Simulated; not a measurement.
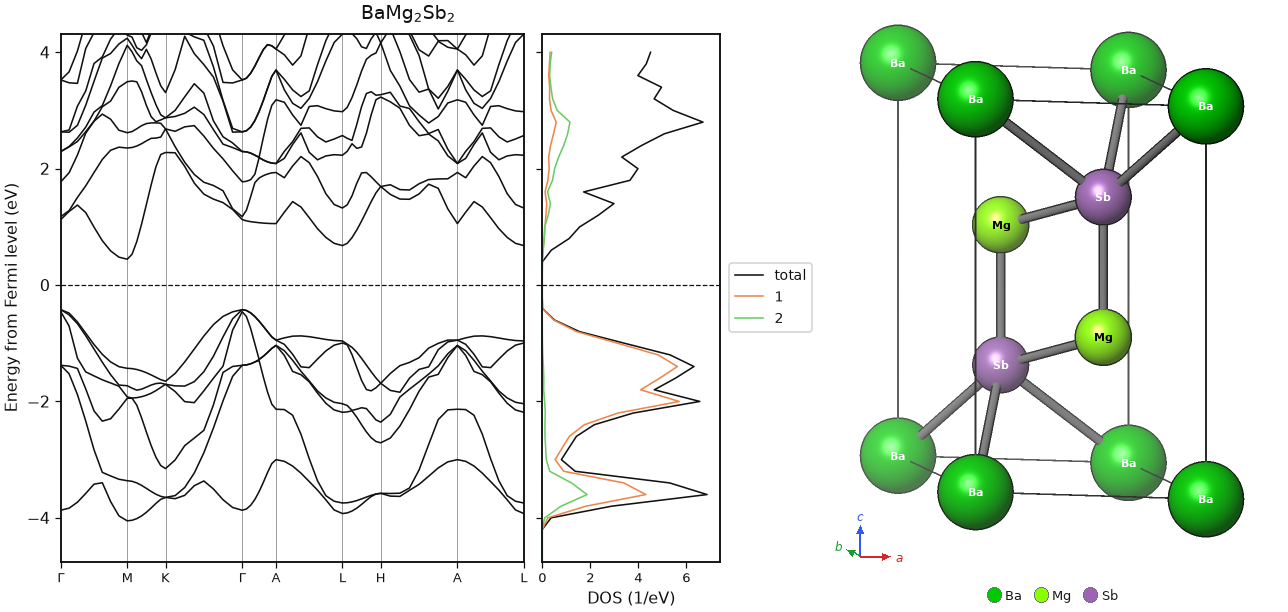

Band structure and density of states, beside the structure. Energies are counted from the Fermi level. The path runs straight from each named point to the next. The partial curves are projected on atomic shells; they sum to less than the total at higher energies, where shells without a projector contribute.

System: BaMg$_{2}$Sb$_{2}$, space group P-3m1 (No. 164), 5 atoms in the cell.

Level of theory: DFT, PBE, all-electron LAPW, scalar-relativistic, no spin polarisation, 8×8×4 k mesh.

Assign each number in the legend. The candidates: Mg 3s, Sb 5p.

1 is Sb 5p; 2 is Mg 3s.

Read off the fundamental gap and say whether it is direct.

The bands leave a gap. The gap along this path is 0.87 eV and indirect, from the valence-band top at Γ to the conduction-band bottom at M; the smallest direct gap is 1.54 eV, between Γ and A.

Spin-orbit coupling is left out, which matters for Sb.

Timing: the run behind this (5 atoms in its input) took 46 s of wall time on 2 threads (processor not recorded). The program was a development build.
